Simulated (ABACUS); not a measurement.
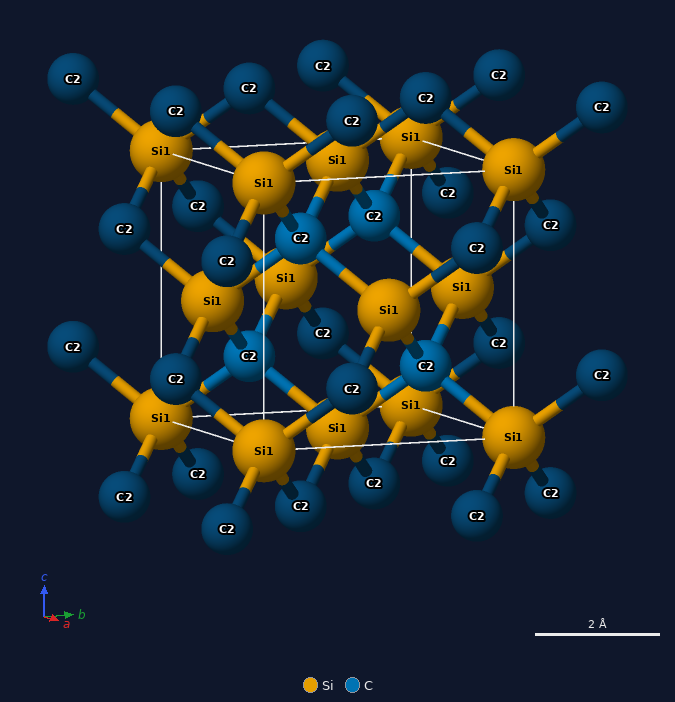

Figure 1. The structure as given in the input (ball-and-stick view of the cell 4 times as large as that of the calculation, set on its symmetry axes, seen slightly off an axis; neighbours outside the cell are drawn fainter; atoms are numbered from 1 in the order of the input). Near neighbours in the crystal (not all of them lie inside the picture): Si has 4 C at 1.89 Å; C has 4 Si at 1.89 Å.

# Geometry relaxation of SiC (part 1 of 2)

System: SiC (F-43m, 2 atoms in the cell).
Method: Kohn-Sham DFT of a periodic cell, SOGGA, PseudoDojo NC SR 0.4 PBEsol stringent, no spin polarisation (ABACUS 3.10.1).

The structure derives from an entry of the Crystallography Open Database.

### What the program printed
```
ABACUS v3.10.1

               Atomic-orbital Based Ab-initio Computation at UStc

 ------------------------------------------------------------------------------------

 READING GENERAL INFORMATION
                           global_out_dir = OUT.SiC/
                           global_in_card = INPUT
                               pseudo_dir = ./
                              orbital_dir =
                                    DSIZE = 4
                                    GSIZE = 1

 READING UNITCELL INFORMATION
                                    ntype = 2
                  lattice constant (Bohr) = 5.82333
              lattice constant (Angstrom) = 3.08157

 READING ATOM TYPE 1
                               atom label = Si
                      L=0, number of zeta = 1
                      L=1, number of zeta = 1
                      L=2, number of zeta = 1
             number of atom for this type = 1

 READING ATOM TYPE 2
                               atom label = C
                      L=0, number of zeta = 1
                      L=1, number of zeta = 1
                      L=2, number of zeta = 1
             number of atom for this type = 1

                        TOTAL ATOM NUMBER = 2
CARTESIAN COORDINATES ( UNIT =       5.823325889500 Bohr ).
    atom                   x                   y                   z     mag                  vx                  vy                  vz
tauc_Si1            0.0000000000        0.0000000000        0.0000000000  0.0000        0.0000000000        0.0000000000        0.0000000000
tauc_C1            1.0606601718        1.0606601718        1.0606601718  0.0000        0.0000000000        0.0000000000        0.0000000000

                          Volume (Bohr^3) = 139.636
                             Volume (A^3) = 20.6919

 Lattice vectors: (Cartesian coordinate: in unit of a_0)
                   +0           +0.707107           +0.707107
            +0.707107                  +0           +0.707107
            +0.707107           +0.707107                  +0
 Reciprocal vectors: (Cartesian coordinate: in unit of 2 pi/a_0)
            -0.707107           +0.707107           +0.707107
            +0.707107           -0.707107           +0.707107
            +0.707107           +0.707107           -0.707107
 The esolver type has been set to : ksdft_pw

                PAO radial cut off (Bohr) = 10

 Read in pseudopotential file is Si.upf
                     pseudopotential type = NC
          exchange-correlation functional = PBESOL
                 nonlocal core correction = 1
                        valence electrons = 4
                                     lmax = 2
                           number of zeta = 2
                     number of projectors = 6
                           L of projector = 0
                           L of projector = 0
                           L of projector = 1
                           L of projector = 1
                           L of projector = 2
                           L of projector = 2
 XC functional updated to : GGA_X_SOGGA+GGA_C_PBE
          exchange-correlation functional = GGA_X_SOGGA+GGA_C_PBE
                PAO radial cut off (Bohr) = 10

 Read in pseudopotential file is C.upf
                     pseudopotential type = NC
          exchange-correlation functional = PBESOL
                 nonlocal core correction = 1
                        valence electrons = 4
                                     lmax = 1
                           number of zeta = 2
                     number of projectors = 4
                           L of projector = 0
                           L of projector = 0
                           L of projector = 1
                           L of projector = 1
 XC functional updated to : GGA_X_SOGGA+GGA_C_PBE
          exchange-correlation functional = GGA_X_SOGGA+GGA_C_PBE
     initial pseudo atomic orbital number = 8

 SETUP THE ELECTRONS NUMBER
            electron number of element Si = 4
      total electron number of element Si = 4
             electron number of element C = 4
       total electron number of element C = 4
            AUTOSET number of electrons:  = 8
                           occupied bands = 4
                                   NBANDS = 8
                                   NLOCAL = 18

 SETUP THE PLANE WAVE BASIS
 energy cutoff for charge/potential (unit:Ry) = 328
            fft grid for charge/potential = [ 36, 36, 36 ]
                        fft grid division = [ 1, 1, 1 ]
        big fft grid for charge/potential = [ 36, 36, 36 ]
                                     nbxx = 46656
                                     nrxx = 46656

 SETUP PLANE WAVES FOR CHARGE/POTENTIAL
                    number of plane waves = 14067
                         number of sticks = 769

 PARALLEL PW FOR CHARGE/POTENTIAL
     PROC   COLUMNS(POT)             PW
        1            769          14067
 --------------- sum -------------------
        1            769          14067
                            number of |g| = 190
                                  max |g| = 281.5
                                  min |g| = 0

----------- Double Check Mixing Parameters Begin ------------
mixing_type: broyden
mixing_beta: 0.7
mixing_gg0: 1
mixing_gg0_min: 0.1
mixing_ndim: 8
----------- Double Check Mixing Parameters End ------------

 LATTICE VECTORS: (CARTESIAN COORDINATE: IN UNIT OF A0)
                   +0           +0.707107           +0.707107
            +0.707107                  +0           +0.707107
            +0.707107           +0.707107                  +0
                       right hand lattice = 1
                                   NORM_A = 1
                                   NORM_B = 1
                                   NORM_C = 1
                           ALPHA (DEGREE) = 60
                           BETA  (DEGREE) = 60
                           GAMMA (DEGREE) = 60

 The lattice vectors have been changed (STRU_SIMPLE.cif)

(for optimal symmetric configuration:)
                             BRAVAIS TYPE = 3
                     BRAVAIS LATTICE NAME = 03. Cubic F (face-centered)
                                    ibrav = 3
                                    IBRAV = 3
                                  BRAVAIS = FACE CENTERED CUBIC
                       LATTICE CONSTANT A = 1.41421
Original cell was already a primitive cell.
                        ROTATION MATRICES = 48
              PURE POINT GROUP OPERATIONS = 24
                   SPACE GROUP OPERATIONS = 24
                                       C2 = 3
                                       C3 = 8
                                       C4 = 0
                                       C6 = 0
                                       S1 = 6
                                       S3 = 0
                                       S4 = 6
                                       S6 = 0
                              POINT GROUP = T_d
                                       C2 = 3
                                       C3 = 8
                                       C4 = 0
                                       C6 = 0
                                       S1 = 6
                                       S3 = 0
                                       S4 = 6
                                       S6 = 0
               POINT GROUP IN SPACE GROUP = T_d

 SETUP K-POINTS
                                    nspin = 1
                   Input type of k points = Monkhorst-Pack(Gamma)
                                   nkstot = 512
                       right hand lattice = 1
(for reciprocal lattice: )
                             BRAVAIS TYPE = 2
                     BRAVAIS LATTICE NAME = 02. Cubic I (body-centered)
                                    ibrav = 2
                       right hand lattice = 1
(for k-lattice: )
                             BRAVAIS TYPE = 2
                     BRAVAIS LATTICE NAME = 02. Cubic I (body-centered)
                                    ibrav = 2
                       right hand lattice = 1
                        ROTATION MATRICES = 48
                               nkstot_ibz = 29
K-POINTS REDUCTION ACCORDING TO SYMMETRY
     IBZ    DIRECT_X    DIRECT_Y    DIRECT_Z  WEIGHT  ibz2bz
       1  0.00000000  0.00000000  0.00000000  0.0020       0
       2  0.12500000  0.12500000  0.12500000  0.0156       1
       3  0.25000000  0.25000000  0.25000000  0.0156       2
       4  0.37500000  0.37500000  0.37500000  0.0156       3
       5  0.50000000  0.50000000  0.50000000  0.0078       4
       6  0.12500000  0.12500000  0.00000000  0.0117       9
       7  0.25000000  0.25000000  0.12500000  0.0469      10
       8  0.37500000  0.37500000  0.25000000  0.0469      11
       9  0.50000000  0.50000000  0.37500000  0.0469      12
      10  0.50000000  0.37500000  0.37500000  0.0469      13
      11  0.37500000  0.25000000  0.25000000  0.0469      14
      12  0.12500000  0.12500000  0.25000000  0.0234      15
      13  0.25000000  0.25000000  0.00000000  0.0117      18
      14  0.37500000  0.37500000  0.12500000  0.0469      19
      15  0.50000000  0.50000000  0.25000000  0.0469      20
      16 -0.37500000  0.37500000  0.37500000  0.0469      21
      17  0.50000000  0.25000000  0.25000000  0.0234      22
      18  0.37500000  0.37500000  0.00000000  0.0117      27
      19  0.50000000  0.50000000  0.12500000  0.0469      28
      20 -0.25000000  0.37500000  0.37500000  0.0234      29
      21  0.50000000  0.50000000  0.00000000  0.0059      36
      22  0.37500000  0.25000000  0.12500000  0.0469      83
      23  0.50000000  0.37500000  0.25000000  0.0938      84
      24  0.50000000  0.37500000 -0.37500000  0.0469      85
      25  0.50000000  0.37500000  0.12500000  0.0469      92
      26  0.50000000  0.37500000 -0.25000000  0.0938      93
      27 -0.37500000  0.37500000  0.25000000  0.0469      94
      28 -0.12500000  0.50000000  0.37500000  0.0234     101
      29  0.50000000  0.25000000 -0.25000000  0.0117     166

                               nkstot now = 29
[... K-POINTS DIRECT COORDINATES: 29 rows ...]

           k-point number in this process = 8
       minimum distributed K point number = 7
[... stars of the k points ...]

[... K-POINTS CARTESIAN COORDINATES: 8 rows ...]

[... K-POINTS DIRECT COORDINATES: 8 rows ...]

 SETUP PLANE WAVES FOR WAVE FUNCTIONS
     energy cutoff for wavefunc (unit:Ry) = 82
              fft grid for wave functions = [ 36, 36, 36 ]
                    number of plane waves = 2109
                         number of sticks = 211

 PARALLEL PW FOR WAVE FUNCTIONS
     PROC   COLUMNS(POT)             PW
        1            211           2109
 --------------- sum -------------------
        1            211           2109

 SETUP NONLOCAL PSEUDOPOTENTIALS IN PLANE WAVE BASIS
 Si non-local projectors:
 projector 1 L=0
 projector 2 L=0
 projector 3 L=1
 projector 4 L=1
 projector 5 L=2
 projector 6 L=2
 C non-local projectors:
 projector 1 L=0
 projector 2 L=0
 projector 3 L=1
 projector 4 L=1
      TOTAL NUMBER OF NONLOCAL PROJECTORS = 26

 Init Non-Local PseudoPotential table :
 Init Non-Local-Pseudopotential done.

                                     npwx = 1807

 Make real space PAO into reciprocal space.
       max mesh points in Pseudopotential = 1001
     dq(describe PAO in reciprocal space) = 0.01
                                    max q = 1819

 number of pseudo atomic orbitals for Si is 2
WARNING: norm of atomic wavefunction # 2 of atomic type Si is 0.999853, renormalized

 number of pseudo atomic orbitals for C is 2
WARNING: norm of atomic wavefunction # 2 of atomic type C is 0.999989, renormalized

 -------------------------------------------
 STEP OF RELAXATION : 1
 -------------------------------------------
                                 init_chg = atomic

 PW ALGORITHM --------------- ION=   1  ELEC=   1--------------------------------

 Density error is 0.399187086706
                          Error Threshold = 0.01
----------------------------------------------------------
     Energy           Rydberg                 eV
----------------------------------------------------------
 E_KohnSham     -20.3326919419       -276.6404660881
 E_Harris       -19.2879871410       -262.4265280689
 E_Fermi        0.7094425645         9.6524612807
----------------------------------------------------------

 PW ALGORITHM --------------- ION=   1  ELEC=   2--------------------------------

 Density error is 0.0830544593331
                          Error Threshold = 0.00498983858382
----------------------------------------------------------
     Energy           Rydberg                 eV
----------------------------------------------------------
 E_KohnSham     -20.4422344821       -278.1308688088
 E_Harris       -20.9800948792       -285.4488349375
 E_Fermi        0.7620937359         10.3688172180
----------------------------------------------------------

 PW ALGORITHM --------------- ION=   1  ELEC=   3--------------------------------

 Density error is 0.00123049628416
                          Error Threshold = 0.00103818074166
----------------------------------------------------------
     Energy           Rydberg                 eV
----------------------------------------------------------
 E_KohnSham     -20.4578631188       -278.3435073202
 E_Harris       -20.4276725481       -277.9327435325
 E_Fermi        0.7345117915         9.9935456130
----------------------------------------------------------

 PW ALGORITHM --------------- ION=   1  ELEC=   4--------------------------------

 Density error is 7.00020464071e-05
                          Error Threshold = 1.5381203552e-05
----------------------------------------------------------
     Energy           Rydberg                 eV
----------------------------------------------------------
 E_KohnSham     -20.4581326269       -278.3471741655
 E_Harris       -20.4470721388       -278.1966885052
 E_Fermi        0.7367834697         10.0244533795
----------------------------------------------------------

 PW ALGORITHM --------------- ION=   1  ELEC=   5--------------------------------

 Density error is 2.30694852894e-06
                          Error Threshold = 8.75025580089e-07
----------------------------------------------------------
     Energy           Rydberg                 eV
----------------------------------------------------------
 E_KohnSham     -20.4581499749       -278.3474101973
 E_Harris       -20.4596153304       -278.3673473823
 E_Fermi        0.7374528117         10.0335602448
----------------------------------------------------------

 PW ALGORITHM --------------- ION=   1  ELEC=   6--------------------------------

 Density error is 5.37659525523e-08
                          Error Threshold = 2.88368566118e-08
----------------------------------------------------------
     Energy           Rydberg                 eV
----------------------------------------------------------
 E_KohnSham     -20.4581504302       -278.3474163924
 E_Harris       -20.4579131621       -278.3441881937
 E_Fermi        0.7374174588         10.0330792443
----------------------------------------------------------

 PW ALGORITHM --------------- ION=   1  ELEC=   7--------------------------------

 Density error is 9.09986069128e-10
                          Error Threshold = 6.72074406904e-10
----------------------------------------------------------
     Energy           Rydberg                 eV
----------------------------------------------------------
 E_KohnSham     -20.4581504395       -278.3474165177
 E_KS(sigma->0) -20.4581504324       -278.3474164218
 E_Harris       -20.4580942897       -278.3466525607
 E_band         2.0676651652         28.1320278030
 E_one_elec     5.6512142802         76.8887148299
 E_Hartree      2.2657928986         30.8276939084
 E_xc           -7.4439358351        -101.2799429040
 E_Ewald        -20.9312217690       -284.7838821601
 E_entropy(-TS) -0.0000000141        -0.0000001920
 E_descf        0.0000000000         0.0000000000
 E_exx          0.0000000000         0.0000000000
 E_Fermi        0.7374333631         10.0332956330
----------------------------------------------------------

 charge density convergence is achieved
 final etot is -278.34741652 eV
 EFERMI = 10.033295633 eV

 STATE ENERGY(eV) AND OCCUPATIONS    NSPIN == 1
[... levels at 8 further k points ...]

------------------------------------------------------------------------------------------
 TOTAL-FORCE (eV/Angstrom)
```

Command: `OMP_NUM_THREADS=1 mpirun -np 4 abacus > log`.
